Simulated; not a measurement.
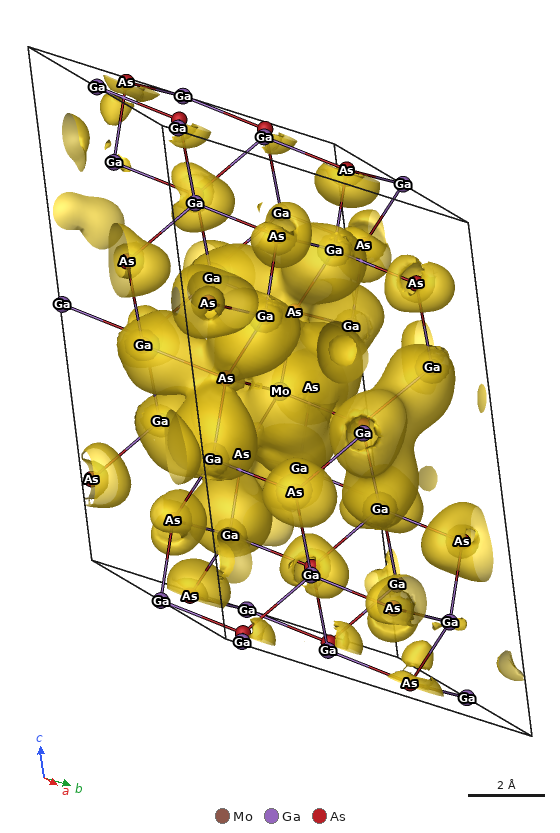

The picture shows: Mo on a gallium site in GaAs (48-site supercell, relaxed). Density of the Kohn–Sham states between −0.25 and +0.25 eV from the Fermi level, scaled to one electron: yellow surface at 0.001 1/Å³, in the supercell (defect at the centre) seen slightly off an axis.

Host space group P6_3mc; k mesh 2×2×2, Gaussian smearing of 0.05 eV; spin-polarised. The host cell comes from a database of computed structures, not from a measurement. The defect started at one place with small seeded moments; other sites and spin states weren't tried.

Method: DFT PBE, scalar-relativistic, plane waves, PAW.

Core electrons are frozen (PAW), so the fields are smoothed inside the atomic spheres.

Describe this state.

Answer. The summed density of these states is localised: about 65 % of it stands above the even share that like atoms far from the site hold, and about 55 % lies on the five atoms within 2.5 Å of the site, out of 48. The largest shares are on the Mo atom at the site (40 %).
- Shares are sums over atomic cells sized by the Bader volumes.
- Projected on a minimal set of atomic orbitals, a measure other than the cells, its character is Mo 4d (50 %), Ga 4s (15 %) and Ga 4p (15 %).
- The window holds 2.5 one-electron states a cell.
- The perfect supercell's gap on this k mesh is 0.5 eV (semilocal functionals narrow gaps, and a coarse mesh can miss the band edges).

Time and hardware: 4 timed runs behind this (inputs of 48 atoms) took 50 s to 19 min of wall time each, on 8 threads of Arm Neoverse N1. Launch command: `dft run input.yaml --threads 8 --pin off --max-ram 16384MiB --backend cpu --events-out ev --progress --plain --runs-dir out`. The machines were shared with other jobs. The program was a development build.
